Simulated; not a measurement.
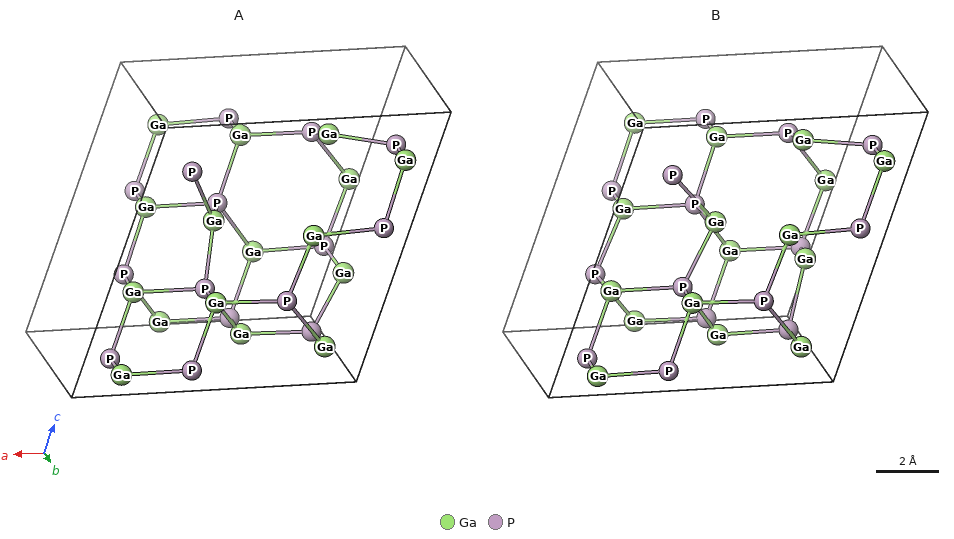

Two geometries of a defect cell of composition Ga$_{16}$P$_{15}$ (cell charge +3), drawn at one scale. One is the start of a relaxation, the other its converged end. A ball-and-stick model of the cell of the calculation (origin shifted), seen from a free direction.

These are results of an electronic-structure code, DFT PBE, scalar-relativistic, plane waves, PAW, not measurements. (plane-wave cutoff 420 eV; k-point mesh 2 × 2 × 2; occupations gaussian; smearing width 0.02 eV; mesh shifted by (0.5, 0.5, 0.5); collinear spin; atoms relaxed in a fixed cell; force threshold 0.03 eV/Å; at most 40 steps)

Question: Which of the two is the end point?

Answer: Structure A is the relaxed one. The largest move is that of a Ga atom, 0.82 Å roughly along +a. By element the largest moves are Ga 0.82 Å, P 0.18 Å. The cell stays as it was. Some distances before and after: Ga–P 2.483 → 2.314 Å, Ga–P 2.425 → 2.314 Å, Ga–P 2.398 → 2.345 Å, Ga–P 2.354 → 2.314 Å. Among the angles between lasting bonds that change: Ga–P–Ga 116.8° → 97.0°, Ga–P–Ga 115.8° → 97.0°, P–Ga–P 101.4° → 118.4°. After 5 geometry steps the energy has fallen by 1.802 eV per cell of the calculation. The largest force component goes from 0.84 to 0.0037 eV/Å. The program noted that the starting moments weren't kept. Cost: 7.3 min on 8 threads of Arm Neoverse V1, on a shared host, peak memory 4 GiB.

Limits of the set-up: the cell is charged, on a uniform background, and energies carry no finite-size correction.
